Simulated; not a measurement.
System: O on a slab of content VO₂.

Starting cell:
```xyz
12
Lattice="2.8383 0.0000 0.0000 0.0000 4.5824 0.0000 0.0000 0.0000 25.7096" Properties=species:S:1:pos:R:3 pbc="T T T"
O     1.4191    0.9177    8.5001
V     0.0000    0.0005    9.4161
O     1.4191    3.6656   10.3322
O     0.0000    1.3744   10.7924
V     1.4191    2.2919   11.7087
O     0.0000    3.2093   12.6247
O     1.4191    0.9189   13.1312
V     0.0000    0.0047   13.9760
O     1.4191    3.5523   14.9602
O     0.0000    1.1875   15.5060
V     1.4191    2.3472   16.2256
O     0.0000    2.7803   17.2712
```

Input of one of the runs behind the figure:
```
crystal:
  lattice:
    - [2.838334267, 0.0, 0.0]
    - [0.0, 4.5823831943, 0.0]
    - [0.0, 0.0, 27.7095635329]
  atoms:
    - { symbol: O, position: [0.5, 0.2002562335, 0.306753298] }
    - { symbol: V, position: [0.0, 9.84397e-05, 0.3398149191], spin: 0.92 }
    - { symbol: O, position: [0.5, 0.799940646, 0.3728765402] }
    - { symbol: O, position: [0.0, 0.2999364665, 0.3894846692] }
    - { symbol: V, position: [0.5, 0.5001476596, 0.4225459907], spin: 1.05 }
    - { symbol: O, position: [0.0, 0.7003588527, 0.4556073122] }
    - { symbol: O, position: [0.5, 0.2005175115, 0.4738884821] }
    - { symbol: V, position: [0.0, 0.001026411, 0.5043769288], spin: 1.12 }
    - { symbol: O, position: [0.5, 0.7752100762, 0.5398875272] }
    - { symbol: O, position: [0.0, 0.259151621, 0.5595859486] }
    - { symbol: V, position: [0.5, 0.5122348186, 0.5855592307], spin: 0.54 }
    - { symbol: O, position: [0.0, 0.606742984, 0.6232969959] }
    - { symbol: O, position: [0.0, 0.606742984, 0.6709339787], spin: 2.0 }
basis:
  ecutwfc: 420
kpoints:
  mp_grid: { grid: [10, 6, 1] }
hamiltonian:
  xc: pbe
scf:
  occupations: { method: gaussian, width: 0.1 }
output:
  forces: true
  eigenvalues: true
  populations: true
magnetization:
  spin_polarized: true
relax:
  adjacent_minimum: "off"
  f_tol: 0.03
  max_steps: 70
  constraints: [{ sites: [0, 1, 2, 3, 4, 5] }]
efield:
  axis: 3
  dipole_correction: true
  ramp_width: 0.04
```

Command:
```bash
dft run input.yaml --threads 2 --pin off --max-ram 5120MiB --backend cpu --events-out ev --progress --plain --runs-dir out
```

Method: adsorption at several starting sites on a slab cut from the named crystal, one adsorbate a surface cell, the lower planes held, the adsorption energy counts from the clean slab and the free, spin-polarised adsorbate, negative where bound, plane waves with PAW datasets, Γ-centred k mesh. Level: PBE, collinear spin.

- crystal formula: VO2
- crystal space group number: 58
- Miller index h: 0
- Miller index k: 0
- Miller index l: 1
- top plane: O
- bottom plane: O
- planes: 12
- surface cell: (1, 1)
- slab thickness as cut: 8.71 Å
- vacuum: 17 Å
- surface area: 13.01 Å²
- wave cutoff: 420 eV
- k mesh: 10×6×1
- occupations: Gaussian
- smearing width: 0.1 eV
- boundary: dipole corrected
- adsorbate: O

Sites are named by a rule of distances and placed in fractions of the cell vectors a and b; the slab's top layers relax too; key: 1 = top site at (0.00, 0.61); 2 = hollow site at (0.50, 0.11).

What does the calculation give for the adsorption energy of each starting site?

The adsorbate slid sideways from no. 1 (by 1.2 Å). Among these starts the lowest is no. 2, at −4.414 eV; no. 1 is 3.222 eV higher.

| starting site | adsorption energy (eV) | height over highest slab atom (Å) | lateral move (Å) | dipole change (e Å) |
| --- | --- | --- | --- | --- |
| no. 1 | −1.192 | 0.826 | 1.17 | −0.078 |
| no. 2 | −4.414 | 0.622 | 0.32 | −0.109 |

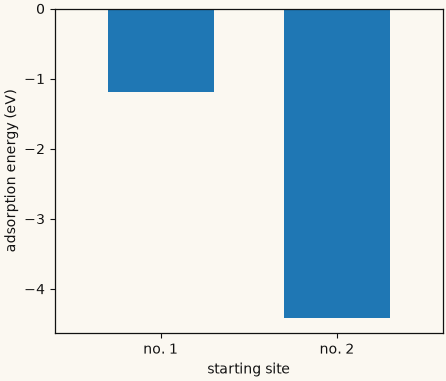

Limits of the calculation: another magnetic order may lie lower; starting moments lost; xc potential rough in thin density.

Timing: 3 timed runs behind this (PBE relaxation; inputs of 12 to 13 atoms) took 7.7 to 11 min of wall time each, on 2 threads of Arm Neoverse V1 or Intel Xeon Platinum 8488C (Sapphire Rapids). The hosts were shared, and the program was a development build.
